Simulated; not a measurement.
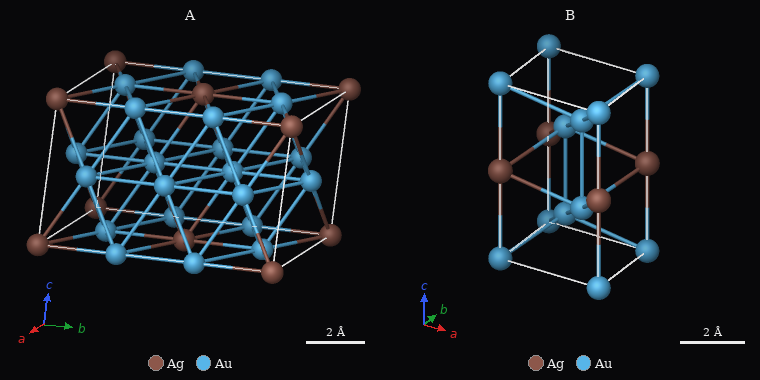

Two structures of AgAu$_{5}$, each relaxed to rest (conventional cells in solid outline, small ones repeated, not to one scale). Method: DFT PBE, scalar-relativistic, plane waves, PAW, without spin polarisation.

Identify the two structures.

A: 12 atoms a cell on a base-centred monoclinic lattice, C2/m. B: 6 atoms a cell on a primitive hexagonal lattice, P-3m1.

Which polymorph is favoured?

A is lower, by 29 meV/atom at this level of theory (energies at zero smearing). Volumes: A 17.9, B 18.0 Å³/atom.

Time and hardware: of two timed runs behind this (PBE cell relaxation), the shorter took 3.3 min of wall time and the longer 4.3 min, on one thread of Arm Neoverse V2. Shared hosts; development build.
